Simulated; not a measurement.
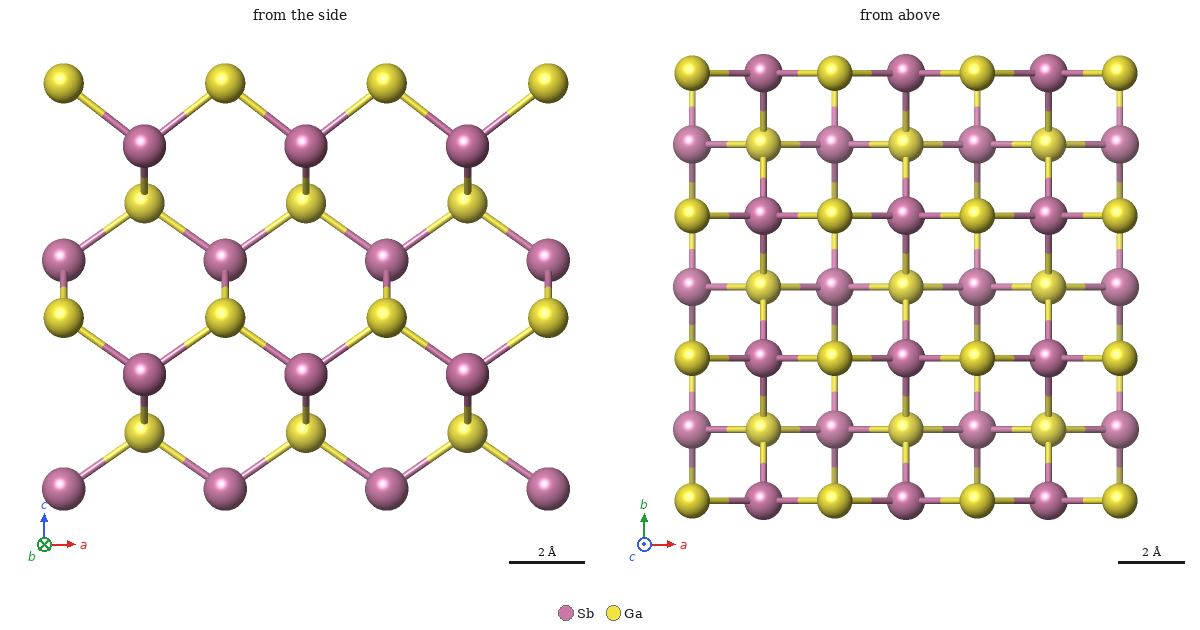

A ball-and-stick picture of a periodic slab, seen from the side and from above. The surface normal points up in side views; the vacuum is left out. 3×3 cells are drawn in the plane, with atoms at the edges repeated.

The cell holds 4 Ga, 4 Sb. The slab was cut from bulk GaSb (F-43m).

Q: Are the two faces alike, and what ends them?

A: The top face ends in Ga, the bottom face in Sb. The faces differ, so the slab can carry a dipole.

Q: What height do the atoms span?

A: About 11 Å from the lowest to the highest atom.

Q: Give the sequence of planes from the top.

A: Eight planes: Ga / Sb / Ga / Sb / Ga / Sb / Ga / Sb.

Q: What facet is shown?

A: (1 0 0).

Calculation details: DFT PBEsol, scalar-relativistic, plane waves, PAW; a kinetic-energy cutoff of 420 eV, Brillouin-zone sampling on an 8×8×1 mesh, Gaussian smearing of 0.1 eV, no spin polarisation.

Q: How large is the work function at the top and at the bottom?

A: 4.45 eV at the top and 5.26 eV at the bottom.

The model was built from a structure based on an entry of the Crystallography Open Database, from which, or from its relaxed cell, a slab was cut. The atoms were relaxed in a fixed cell with DFT PBEsol, scalar-relativistic, plane waves, PAW.

The PBEsol relaxation behind this (8 atoms in its input) needed 6.7 min on one thread (processor not recorded). The program was a development build.
